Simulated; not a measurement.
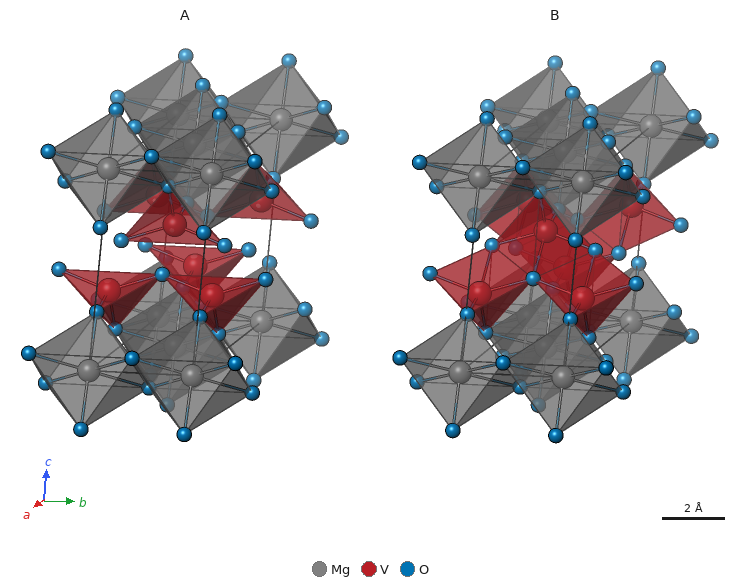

Two geometries of a crystal of MgV$_{2}$O$_{6}$ (set up in C2/m): one is the relaxed structure, the other was perturbed away from it. A polyhedral model of the conventional cell (2 times the calculation's cell), seen slightly off an axis. Lengths and directions refer to the drawn axes.

Computed with DFT PBEsol, scalar-relativistic, plane waves, PAW. Settings: plane-wave cutoff 420 eV; k-point mesh 8 × 8 × 4; occupations gaussian; smearing width 0.02 eV; no spin polarisation.

### Which is the distorted one, and what does the distortion cost?

Structure B is the perturbed one. The volume is changed by −6.0 %. The cell's shape and the atoms are relaxed at that volume. It costs 10.2 meV per atom. Pressure: 0.0 GPa before, 6.0 GPa after. The principal stresses (compression positive) are 6.0 GPa along b and 5.9 GPa across it. The drawn cell changes as follows: a 9.276 → 9.104 Å (−1.9 %), b 3.460 → 3.450 Å (−0.3 %), c 6.710 → 6.515 Å (−2.9 %), β 112.8° → 114.3°; the volume changes by −6.0 %. The largest moves relative to the cell, 0.095 Å, are those of O atoms. Largest moves by element: O 0.095 Å, V 0.052 Å. Mg stays in place. Near-neighbour distances before and after: Mg–O 2.036 → 1.990 Å, Mg–O 2.181 → 2.160 Å, O–V 2.125 → 2.107 Å, O–V 1.834 → 1.820 Å. The space group stays C2/m (No. 12).

Wall time of the runs with 9 atoms in the input: PBEsol fixed-volume relaxation, 74 s; PBEsol single point, 1.8 min. They ran on 2 threads of Intel Xeon Platinum 8259CL (Skylake/Cascade Lake). Launch command: `dft run input.yaml --threads 2 --pin off --max-ram 5120MiB --backend cpu --events-out ev --progress --plain --runs-dir out`. Each time covers all that its run computed. The hosts were shared, so the times are rough. The program was a development build.
